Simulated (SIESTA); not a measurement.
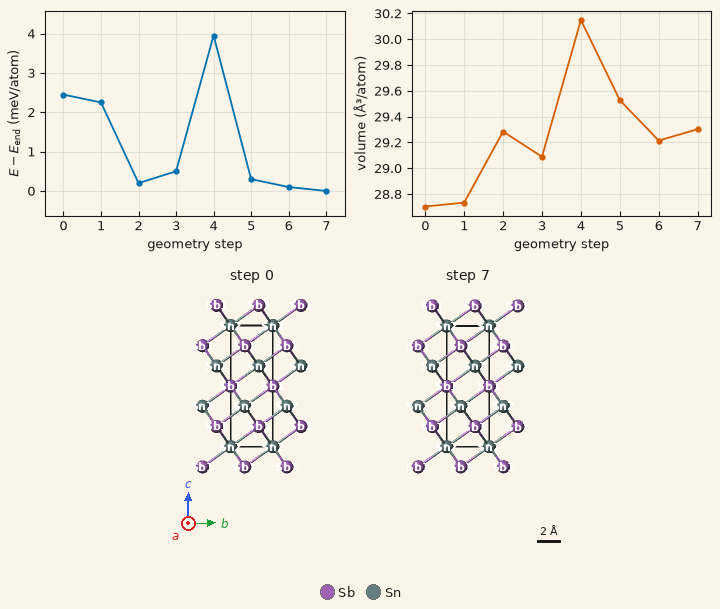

First and last geometry of a relaxation of a crystal of SnSb (set up in R-3m), with the history of the run. The picture is a ball-and-stick view of the conventional cell (3 times the calculation's cell), seen along the a axis. Lengths and directions refer to the drawn axes.

The run lets cell and atoms move.

Computed with Kohn-Sham DFT of a periodic cell, PBEsol, SPMS 1.0 NC, numerical atomic orbitals in SIESTA.

Input file:
```
SystemName                      Stistaite
SystemLabel                     SnSb
NumberOfSpecies                 2
NumberOfAtoms                   2
%block ChemicalSpeciesLabel
  1  51 Sb
  2  50 Sn
%endblock ChemicalSpeciesLabel

LatticeConstant                 1.0 Ang
%block LatticeVectors
     2.1534146819     1.2432745463     3.5737473948
    -2.1534146819     1.2432745463     3.5737473948
     0.0000000000    -2.4865490925     3.5737473948
%endblock LatticeVectors
AtomicCoordinatesFormat         Fractional
%block AtomicCoordinatesAndAtomicSpecies
     0.5000000000     0.5000000000     0.5000000000  1  Sb
     0.0000000000     0.0000000000     0.0000000000  2  Sn
%endblock AtomicCoordinatesAndAtomicSpecies

%block kgrid.MonkhorstPack
    6   0   0  0.0
    0   6   0  0.0
    0   0   6  0.0
%endblock kgrid.MonkhorstPack
XC.Functional                   GGA
XC.Authors                      PBEsol
PAO.BasisSize                   SZP
PAO.EnergyShift                 0.005 Ry
Mesh.Cutoff                     750 Ry
Spin                            polarized
%block DM.InitSpin
    1   0.500
    2   0.000
%endblock DM.InitSpin
OccupationFunction              FD
ElectronicTemperature           0.05 eV
MaxSCFIterations                200
SCF.MustConverge                false
SCF.Mixer.Method                Pulay
SCF.Mixer.Weight                0.1
SCF.Mixer.History               10
SCF.DM.Tolerance                5.0e-05
SCF.H.Tolerance                 1.0e-03 eV
WriteForces                     true
Charge.Mulliken                 end
MD.TypeOfRun                    Broyden
MD.Steps                        40
MD.MaxForceTol                  0.01 eV/Ang
MD.MaxDispl                     0.1 Ang
WriteCoorStep                   true
AtomCoorFormatOut               Fractional
MD.VariableCell                 true
MD.MaxStressTol                 0.05 GPa
```

Command:
```bash
siesta SnSb.fdf > SnSb.out 2>&1
```

### Did the run converge, and what did it change?

It converged. After 7 geometry steps the energy has fallen by 2.4 meV per atom. Pressure: 1.19 GPa at the start and −0.02 GPa at the end. The atoms keep their places relative to the cell (all moves are under 0.005 Å). The drawn cell changes as follows: a = b 4.307 → 4.360 Å (+1.2 %), c 10.721 → 10.680 Å (−0.4 %); the volume changes by +2.1 %. Some distances before and after: Sb1–Sn2 3.062 → 3.083 Å. The space group (tolerance 0.01 Å) goes from R-3m (No. 166) to Fm-3m (No. 225). At step 4 the optimiser overshot: the energy rose above the start, and later steps came back. Cost: 4 min on 1 thread of Arm Neoverse V1, on a shared host, peak memory 0.32 GiB.

```
step  E − E(0), meV/atom  pressure, GPa  volume, Å³/atom
   0                0.00           1.19           28.704
   1               -0.20           1.12           28.734
   2               -2.25           0.01           29.285
   3               -1.95           0.39           29.090
   4                1.50          -1.47           30.149
   5               -2.15          -0.44           29.528
   6               -2.35           0.15           29.215
   7               -2.45          -0.02           29.303
```
